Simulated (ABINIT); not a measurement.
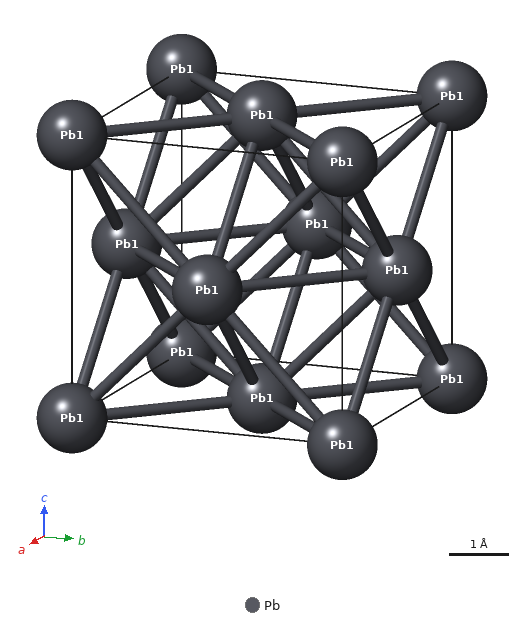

Figure 1. The input geometry (ball-and-stick view of the cell 4 times as large as that of the calculation, set on its symmetry axes, seen slightly off an axis; atoms are numbered from 1 in the order of the input).

**Single-point calculation, with input and output: Pb**

The run: single-point calculation of Pb (1 atom in the cell). Method and program: Kohn-Sham DFT of a periodic cell, PBEsol, PseudoDojo NC SR PBEsol v0.4.1 standard, no spin polarisation (ABINIT 10.8.3).

The structure derives from an entry of the Crystallography Open Database.

The program's output:
```
.Version 10.8.3 of ABINIT
 Symmetries : space group Fm -3 m (#225); Bravais cF (face-center cubic)
================================================================================
 Values of the parameters that define the memory need of the present run
     intxc =       0    ionmov =       0      iscf =       7    lmnmax =       6
     lnmax =       6     mgfft =      30  mpssoang =       3    mqgrid =    3001
     natom =       1  nloc_mem =       1    nspden =       1   nspinor =       1
    nsppol =       1      nsym =      48    n1xccc =    2501    ntypat =       1
    occopt =       3   xclevel =       2
       mpw =        1173          nfft =       27000          nkpt =          20
================================================================================
================================================================================

--------------------------------------------------------------------------------
------------- Echo of variables that govern the present computation ------------
--------------------------------------------------------------------------------
 -outvars: echo values of preprocessed input variables --------
            acell      6.6144323282E+00  6.6144323282E+00  6.6144323282E+00 Bohr
              amu      2.07200000E+02
             ecut      2.40000000E+01 Hartree
           enunit           1
              ixc     -116133
         kptrlatt        7    0    0      0    7    0      0    0    7
          kptrlen      4.63010263E+01
            natom           1
            nband          11
            ngfft          30      30      30
             nkpt          20
            nstep         100
             nsym          48
           ntypat           1
           occopt           3
           prtden           0
        prtebands           0
           prteig           0
            prtwf           0
            rprim      0.0000000000E+00  7.0710678120E-01  7.0710678120E-01
                       7.0710678120E-01  0.0000000000E+00  7.0710678120E-01
                       7.0710678120E-01  7.0710678120E-01  0.0000000000E+00
          spgroup         225
           tolvrs      1.00000000E-10
           tsmear      1.83746611E-03 Hartree
            typat      1
            znucl       82.00000

================================================================================

 chkinp: Checking input parameters for consistency.

================================================================================
== DATASET  1 ==================================================================

--- !DatasetInfo
iteration_state: {dtset: 1, }
dimensions: {natom: 1, nkpt: 20, mband: 11, nsppol: 1, nspinor: 1, nspden: 1, mpw: 1173, }
cutoff_energies: {ecut:  24.0, pawecutdg:  -1.0, }
electrons: {nelect:   1.40000000E+01, charge:   0.00000000E+00, occopt:   3.00000000E+00, tsmear:   1.83746611E-03, }
meta: {optdriver: 0, ionmov: 0, optcell: 0, iscf: 7, paral_kgb: 0, }
...

 Real(R)+Recip(G) space primitive vectors, cartesian coordinates (Bohr,Bohr^-1):
 R(1)=  0.0000000  4.6771100  4.6771100  G(1)= -0.1069036  0.1069036  0.1069036
 R(2)=  4.6771100  0.0000000  4.6771100  G(2)=  0.1069036 -0.1069036  0.1069036
 R(3)=  4.6771100  4.6771100  0.0000000  G(3)=  0.1069036  0.1069036 -0.1069036
 Unit cell volume ucvol=  2.0462690E+02 bohr^3
 Angles (23,13,12)=  6.00000000E+01  6.00000000E+01  6.00000000E+01 degrees

 getcut: wavevector=  0.0000  0.0000  0.0000  ngfft=  30  30  30
         ecut(hartree)=     24.000   => boxcut(ratio)=   2.05892

--- Pseudopotential description ------------------------------------------------
- pspini: atom type   1  psp file is ./Pb.upf
12 -116133 2 -1 1678                          pspcod,pspxc,lmax,lloc,mmax
     nproj     2     2     2

   6.20574474E+02                                ecore*ucvol(ha*bohr**3)
--------------------------------------------------------------------------------

================================================================================

--- !BeginCycle
iteration_state: {dtset: 1, }
solver: {iscf: 7, nstep: 100, nline: 4, wfoptalg: 0, }
tolerances: {tolvrs: 1.00E-10, }
...

     iter   Etot(hartree)      deltaE(h)  residm     vres2
 ETOT  1  -70.241788379792    -7.024E+01 9.762E-02 7.012E-01
 ETOT  2  -70.269634226013    -2.785E-02 9.940E-03 1.184E-01
 ETOT  3  -70.269645157367    -1.093E-05 1.981E-03 5.572E-02
 ETOT  4  -70.269663397433    -1.824E-05 1.294E-03 6.020E-05
 ETOT  5  -70.269663409674    -1.224E-08 6.255E-05 6.305E-06
 ETOT  6  -70.269663411041    -1.367E-09 3.009E-05 2.913E-07
 ETOT  7  -70.269663411123    -8.207E-11 4.874E-06 1.661E-09
 ETOT  8  -70.269663411123     6.679E-13 2.923E-06 1.743E-12

 At SCF step    8       vres2   =  1.74E-12 < tolvrs=  1.00E-10 =>converged.

 Cartesian components of stress tensor (hartree/bohr^3)
  sigma(1 1)=  2.26764251E-05  sigma(3 2)=  0.00000000E+00
  sigma(2 2)=  2.26764251E-05  sigma(3 1)=  0.00000000E+00
  sigma(3 3)=  2.26764251E-05  sigma(2 1)=  0.00000000E+00

--- !ResultsGS
iteration_state: {dtset: 1, }
comment   : Summary of ground state results
lattice_vectors:
- [  0.0000000,   4.6771100,   4.6771100, ]
- [  4.6771100,   0.0000000,   4.6771100, ]
- [  4.6771100,   4.6771100,   0.0000000, ]
lattice_lengths: [   6.61443,    6.61443,    6.61443, ]
lattice_angles: [ 60.000,  60.000,  60.000, ] # degrees, (23, 13, 12)
lattice_volume:   2.0462690E+02
convergence: {deltae:  6.679E-13, res2:  1.743E-12, residm:  2.923E-06, diffor: null, }
etotal    :  -7.02696634E+01
entropy   :   0.00000000E+00
fermie    :   1.93389051E-01
cartesian_stress_tensor: # hartree/bohr^3
- [  2.26764251E-05,   0.00000000E+00,   0.00000000E+00, ]
- [  0.00000000E+00,   2.26764251E-05,   0.00000000E+00, ]
- [  0.00000000E+00,   0.00000000E+00,   2.26764251E-05, ]
pressure_GPa:  -6.6716E-01
xred      :
- [  0.0000E+00,   0.0000E+00,   0.0000E+00, Pb]
cartesian_forces: # hartree/bohr
- [ -0.00000000E+00,  -0.00000000E+00,  -0.00000000E+00, ]
force_length_stats: {min:   0.00000000E+00, max:   0.00000000E+00, mean:   0.00000000E+00, }
...

 Integrated electronic density in atomic spheres:
 ------------------------------------------------
 Atom  Sphere_radius  Integrated_density
    1        2.00000         10.05425069
================================================================================

 ----iterations are completed or convergence reached----

 Mean square residual over all n,k,spin=   22.666E-09; max=  29.229E-07
 reduced coordinates (array xred) for    1 atoms
       0.000000000000      0.000000000000      0.000000000000
 rms dE/dt=  0.0000E+00; max dE/dt=  0.0000E+00; dE/dt below (all hartree)
    1       0.000000000000      0.000000000000      0.000000000000

 cartesian coordinates (angstrom) at end:
    1      0.00000000000000     0.00000000000000     0.00000000000000

 cartesian forces (hartree/bohr) at end:
    1     -0.00000000000000    -0.00000000000000    -0.00000000000000
 frms,max,avg= 0.0000000E+00 0.0000000E+00   0.000E+00  0.000E+00  0.000E+00 h/b

 cartesian forces (eV/Angstrom) at end:
    1     -0.00000000000000    -0.00000000000000    -0.00000000000000
 frms,max,avg= 0.0000000E+00 0.0000000E+00   0.000E+00  0.000E+00  0.000E+00 e/A
 length scales=  6.614432328200  6.614432328200  6.614432328200 bohr
              =  3.500206848769  3.500206848769  3.500206848769 angstroms
 Fermi (or HOMO) energy (eV) =   5.26238   Average Vxc (eV)= -10.67388
 Eigenvalues (   eV  ) for nkpt=  20  k points:
 kpt#   1, nband= 11, wtk=  0.00292, kpt=  0.0000  0.0000  0.0000 (reduced coord)
 -11.66316  -11.66316  -11.66316  -11.52136  -11.52136   -6.42550   12.76515   12.76515
  12.76515   15.41289   16.63245
 prteigrs : prtvol=0 or 1, do not print more k-points.

--- !EnergyTerms
iteration_state     : {dtset: 1, }
comment             : Components of total free energy in Hartree
kinetic             :  3.44524317636477E+01
hartree             :  1.25766598752933E+01
xc                  : -1.98132434369405E+01
Ewald energy        : -4.80335600159786E+01
psp_core            :  3.03271202430477E+00
local_psp           : -3.81813995242786E+01
non_local_psp       : -1.43031400955359E+01
internal            : -7.02695394094878E+01
'-kT*entropy'       : -1.24001634874283E-04
total_energy        : -7.02696634111227E+01
total_energy_eV     : -1.91213495245514E+03
band_energy         : -4.21883051603729E+00
...

 Cartesian components of stress tensor (hartree/bohr^3)
  sigma(1 1)=  2.26764251E-05  sigma(3 2)=  0.00000000E+00
  sigma(2 2)=  2.26764251E-05  sigma(3 1)=  0.00000000E+00
  sigma(3 3)=  2.26764251E-05  sigma(2 1)=  0.00000000E+00

-Cartesian components of stress tensor (GPa)         [Pressure= -6.6716E-01 GPa]
- sigma(1 1)=  6.67163460E-01  sigma(3 2)=  0.00000000E+00
- sigma(2 2)=  6.67163460E-01  sigma(3 1)=  0.00000000E+00
- sigma(3 3)=  6.67163460E-01  sigma(2 1)=  0.00000000E+00

== END DATASET(S) ==============================================================
================================================================================

 -outvars: echo values of variables after computation  --------
            acell      6.6144323282E+00  6.6144323282E+00  6.6144323282E+00 Bohr
           etotal     -7.0269663411E+01
            fcart     -0.0000000000E+00 -0.0000000000E+00 -0.0000000000E+00
            rprim      0.0000000000E+00  7.0710678120E-01  7.0710678120E-01
                       7.0710678120E-01  0.0000000000E+00  7.0710678120E-01
                       7.0710678120E-01  7.0710678120E-01  0.0000000000E+00
           strten      2.2676425102E-05  2.2676425102E-05  2.2676425102E-05
                       0.0000000000E+00  0.0000000000E+00  0.0000000000E+00
 Calculation completed.
```

The run was set up as follows.

The input:
```
# Pseudopotentials
pp_dirpath "./"
pseudos "Pb.upf"

# Structure
acell 6.6144323282 6.6144323282 6.6144323282
rprim
     0.0000000000     0.7071067812     0.7071067812
     0.7071067812     0.0000000000     0.7071067812
     0.7071067812     0.7071067812     0.0000000000
ntypat 1
znucl 82
natom 1
typat 1
xred
     0.0000000000     0.0000000000     0.0000000000

# Plane-wave basis
ecut 24.0

# k points
kptopt 1
ngkpt 7 7 7
nshiftk 1
shiftk 0.0 0.0 0.0

# Exchange and correlation
ixc -116133

# Bands and occupations
nband 11
occopt 3
tsmear 0.05 eV

# SCF cycle
nstep 100
tolvrs 1.0e-10

# Output
iomode 3
prtwf 0
prtden 0
prteig 0
prtebands 0
enunit 1
```

Launched with:
```bash
abinit run.abi > log 2>&1
```

Summary:

```csv
quantity,value
outcome,converged
space group (tolerance 0.01 Å),Fm-3m (225)
electrons treated,14
free energy,−1912.1350 eV
Fermi energy,5.262 eV
gap on the k-point mesh,none (metallic)
pressure,−0.67 GPa
largest force (length of the vector),under 0.001 eV/Å
hardware,"1 thread of Arm Neoverse V2, 24 GiB of memory available, shared host"
wall time,5.2 s
peak memory,0.06 GiB
```

Notes:

Points of doubt noted for this run: cutoff too low for stress. Spin–orbit coupling is left out, which matters for Pb.
